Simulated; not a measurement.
Consider Te.

The calculation's input:

```
crystal:
  lattice:
    - [3.7686575664, -2.1191692761, 0.0]
    - [3.7686575664, 2.1191692761, 0.0]
    - [-0.0930165102, 0.0, 5.8953227704]
  atoms:
    - { symbol: Te, position: [0.0, 0.0, 0.0] }
    - { symbol: Te, position: [0.30944661, 0.30944661, 0.33880949] }
    - { symbol: Te, position: [0.69055339, 0.69055339, 0.66119051] }
hamiltonian:
  xc: pbesol
  pseudopotentials: { kind: paw }
kpoints:
  mp_grid: { grid: [7, 7, 5] }
scf:
  occupations: { method: fermi_dirac, width: 0.05 }
output:
  forces: true
  stress: true
  eigenvalues: true
  write_density: true
  write_potential: true
  elf: true
  volumetric_format: npy
```

Launched as:

```sh
dft run input.yaml --threads 2 --pin off --max-ram 5632MiB --backend cpu --events-out ev --progress --plain --runs-dir out
```

Below, planes, directions and counts refer to the conventional cell (a = 7.54 Å, b = 4.24 Å, c = 5.90 Å, α = 90.00°, β = 90.90°, γ = 90.00°).

Space group C2/m; a structure from a database of computed crystals, not necessarily the ambient phase.

All numbers below come from Kohn-Sham DFT of a periodic cell, PBEsol, built-in PAW.

Question: Predict the valence pseudo-density and electron localisation function between the atoms.

Answer: Te–Te (3.05 Å): ρ is about 0.29 e/Å³ halfway; the ELF peaks at about 0.65 between the atoms.

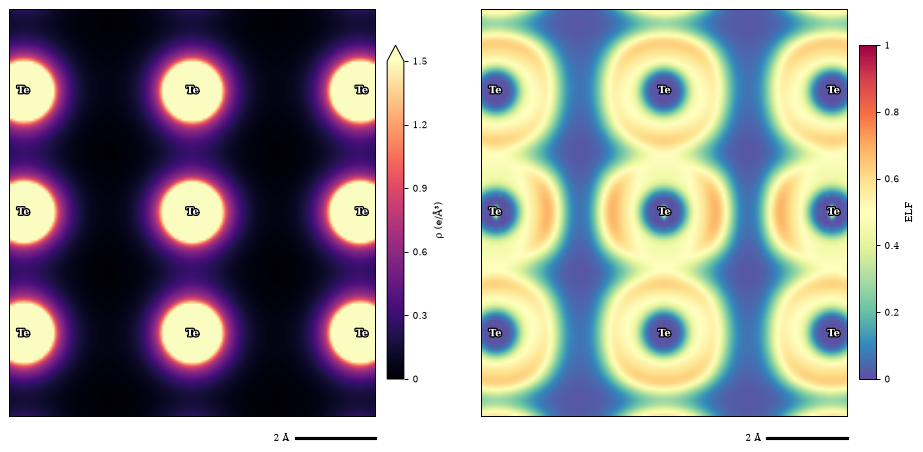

Computed valence pseudo-density and electron localisation function on the (101̄) plane of the conventional cell, in this order. 

The density is the valence pseudo-density of a PAW calculation; it isn't the true density close to the nuclei.
